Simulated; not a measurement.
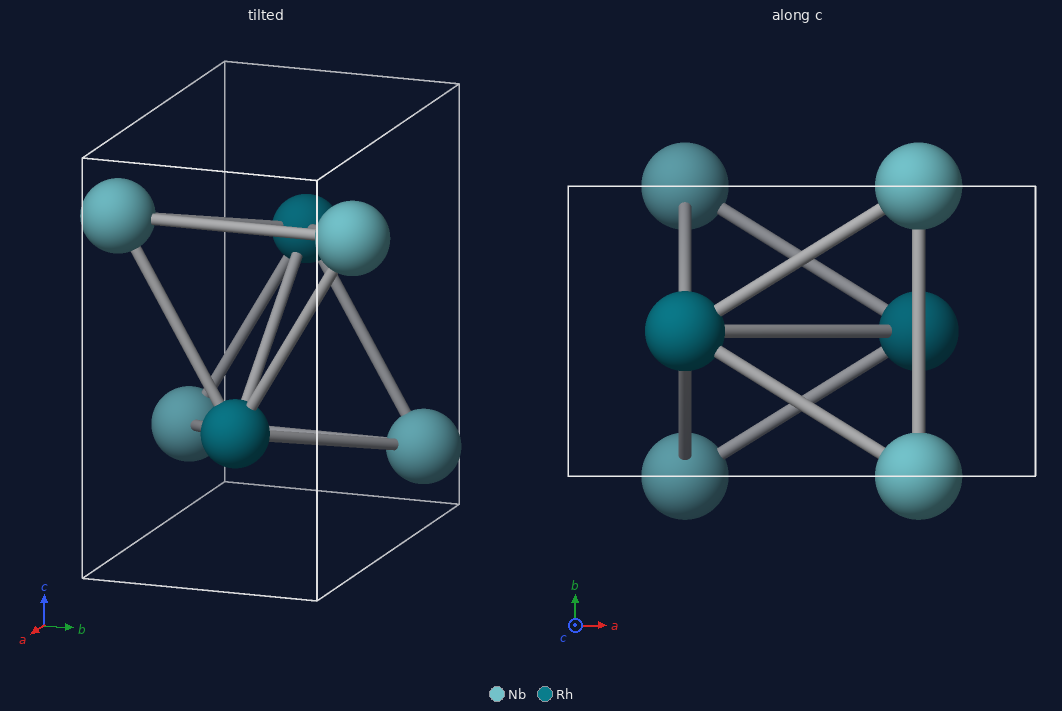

A ball-and-stick rendering, viewed slightly off an axis and along the c axis. The conventional unit cell is outlined; an atom on or near a face, edge or corner is repeated at each equivalent position. Cell: a = 4.52 Å, b = 2.80 Å, c = 4.86 Å, α = 90.00°, β = 90.00°, γ = 90.00°.

Starting structure: a structure as deposited in the Crystallography Open Database. Earlier steps of the study, as a rule a relaxation of our own, may have changed the cell and positions, so they can lie some per cent off the listed ones. It was run through an electronic-structure code as a DFT input.

**Caption:**

The structure is one of NbRh. It is primitive orthorhombic, space group Pmma (No. 51). Cell content: 2 Nb, 2 Rh, that is 2 formula units. Nb is surrounded by eight Rh and four Nb in a distorted anticuboctahedral arrangement (about 2.7 to 2.8 Å to Rh, 2.8 to 3.0 Å to Nb). Around each Rh lie eight Nb and four Rh in a distorted anticuboctahedral arrangement (about 2.7 to 2.8 Å to Nb, 2.8 to 2.9 Å to Rh). The bonds build a three-dimensional framework.

The numbers come from an electronic-structure code, DFT PBEsol, scalar-relativistic, plane waves, PAW, using a kinetic-energy cutoff of 420 eV, a 10×16×10 sampling of the Brillouin zone, Gaussian smearing of 0.1 eV, no spin polarisation.

**What is the electronic character?**

No gap: in this calculation bands cross the Fermi level.

**How charged are the atoms, by the Bader scheme?**

Nb +0.98 e; Rh -0.98 e.

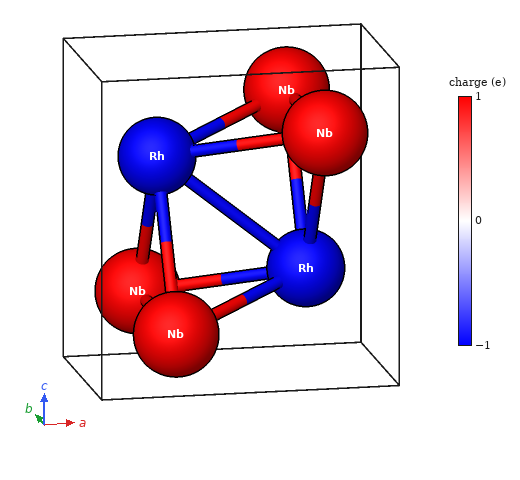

The atoms coloured by those charges. The run's cell of 4 atoms is drawn.

**Is this an equilibrium geometry for the method given?**

Yes. All forces vanish to within 0.01 eV/Å. The pressure is 0.0 GPa, close to zero.

Timing: the PBEsol single point behind this (4 atoms in its input) took 2.2 min of wall time on one thread of virtual AMD Turin (Zen 5), with a peak memory of 1.3 GiB. Command: `dft run input.yaml --threads 1 --pin off --max-ram 2560MiB --backend cpu --events-out ev --progress --plain --runs-dir out`. The host was shared, so the time is rough. The program was a development build.
